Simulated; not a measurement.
```
B N
1.0
    -2.50326    0.00000    0.00000
     0.00000    6.99063    0.00000
     0.00000    0.00000   -4.33218
B N
4 4
Direct
  0.00000 0.00000 0.99995
  0.50000 0.00000 0.49995
  0.00000 0.50000 0.49995
  0.50000 0.50000 0.99995
  0.00000 0.00000 0.33335
  0.50000 0.00000 0.83335
  0.00000 0.50000 0.83335
  0.50000 0.50000 0.33335
```

Space group Fmm2; the calculation finds a residual pressure of about 3 GPa at this fixed cell. This isn't the usual form at ambient conditions. The cell comes from a database of computed structures, not from a measurement.

These are results of an electronic-structure code, DFT PBE, scalar-relativistic, plane waves, PAW, not measurements.

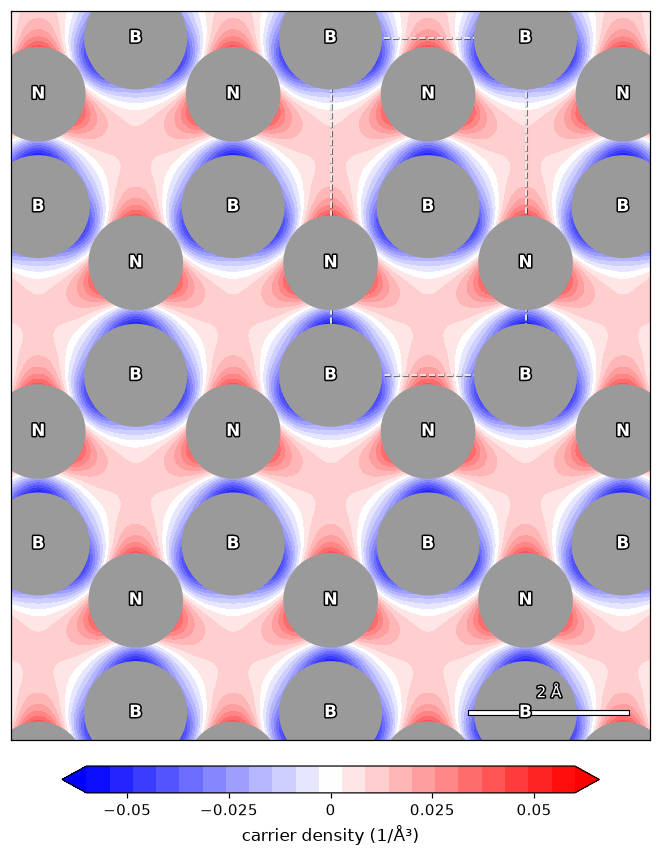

BN. Where the extra electron sits when 0.25 electron is added to the 2-atom cell of the calculation (uniform compensating background, atoms fixed); the change of density for each carrier, counted positive where the carrier is: a map on the (010) plane of the conventional cell, with grey discs over the atomic cores. Cores are masked to 0.7 Å (B) and 0.6 Å (N).

The plotted fields are those of the smooth pseudo-waves, so they aren't physical inside the PAW spheres.

Where does the doped charge go?

Summed over atomic cells sized by the Bader volumes, the added electron divides as N about 80 % and B about 20 %; these cells fill 10 % (B) and 90 % (N) of the volume.
Over the whole cell, outside the cores, it is densest at the edge of the masked core of B.
The counter-flow of charge adds up to under 0.1 e for each carrier.
These are shares of the net change, screening included; the states that take the carrier can be more concentrated.
This is very heavy doping, far beyond the dilute limit.

Time and hardware: of two timed runs behind this (inputs of 2 atoms), the shorter took 25 s of wall time and the longer 26 s, on 2 threads of Arm Neoverse N1. Launch command: `dft run input.yaml --threads 2 --pin off --max-ram 4096MiB --backend cpu --events-out ev --progress --plain --runs-dir out`. The hosts were shared with other jobs. The program was a development build.
